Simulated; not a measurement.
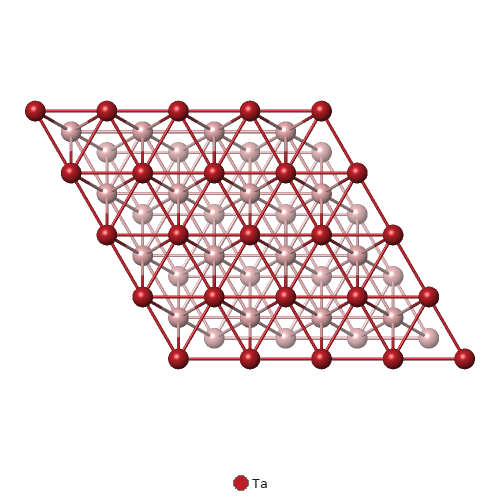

The system is O on a Ta(111) slab cut from the Fm-3m phase, its upper half relaxed before the scan (12 atoms of substrate and one adsorbate in a 2 × 2 cell); the picture shows it without the atoms that are moved over the map. O is moved over the surface cell; relaxed at each place: the height of the adsorbate's atoms; substrate rigid; the origin of the map has the adsorbate above Ta9. Places are given modulo a cell vector. The map is drawn in real space over the plane of the surface. The scan uses a 6 × 6 grid; 10 points were computed and 26 follow by symmetry. Places are given in fractions of the 1 × 1 surface cell. Energies: eV, counted from the lowest grid point. Theory: DFT PBE, scalar-relativistic, plane waves, PAW. Settings: cutoff 420 eV, k-mesh 6×6×1, gaussian smearing 0.1 eV, no spin polarisation.

Range: position of O13 along the first surface vector from 0.000 to 0.833; position of O13 along the second surface vector from 0.000 to 0.833.

Q: What will the energy surface look like?

A: The lowest grid point is at a threefold hollow over a third-layer Ta atom, (4/6, 2/6) of the cell vectors. A higher local minimum lies near a threefold hollow over a second-layer Ta atom, (2/6, 4/6) of the cell vectors (0.38 eV above the lowest at that grid point). The highest grid point, the top site over a surface Ta atom, (0/6, 0/6) of the cell vectors, lies 2.73 eV above the lowest. On the interpolated surface the easiest way out of the lowest well to the well at a threefold hollow over a second-layer Ta atom, (2/6, 4/6) of the cell vectors passes a barrier of about 0.74 eV. At the lowest point the adsorbate has 3 Ta at 2.03 Å as nearest neighbours, at the highest 1 Ta at 1.79 Å. Its relaxed height above the top atom is 1.07 Å at the lowest and 1.79 Å at the highest point.

| second ↓, first → | 0/6 | 1/6 | 2/6 | 3/6 | 4/6 | 5/6 |
| --- | --- | --- | --- | --- | --- | --- |
| 5/6 | 2.53 | 2.06 | 0.96 | 0.96 | 2.06 | 2.53 |
| 4/6 | 1.75 | 0.96 | 0.38 | 0.96 | 1.75 | 2.01 |
| 3/6 | 0.72 | 0.96 | 0.96 | 0.72 | 0.80 | 0.80 |
| 2/6 | 1.75 | 2.06 | 1.75 | 0.80 | 0.00 | 0.80 |
| 1/6 | 2.53 | 2.53 | 2.01 | 0.80 | 0.80 | 2.01 |
| 0/6 | 2.73 | 2.53 | 1.75 | 0.72 | 1.75 | 2.53 |

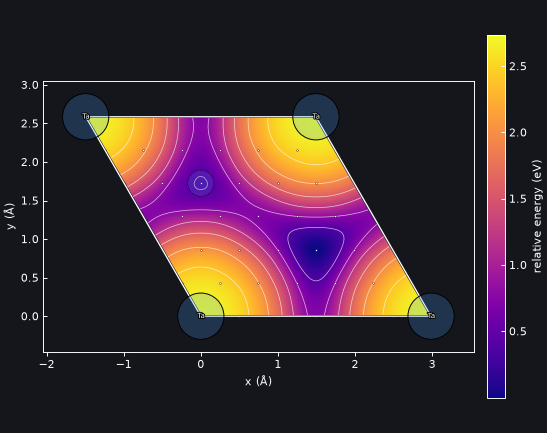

In the figure: a smooth colour map with a few white contour lines, dots at the grid points, labelled circles for the atoms of the top layer and small ones for the second layer, the outline of one cell of the plane. Between grid points the surface is interpolated.

Time for the 10 points that were run: 12 min on 4 threads of AMD EPYC 7R43 64-Core Processor (Zen 3) (shared host).

PAW datasets: the set soft_1.
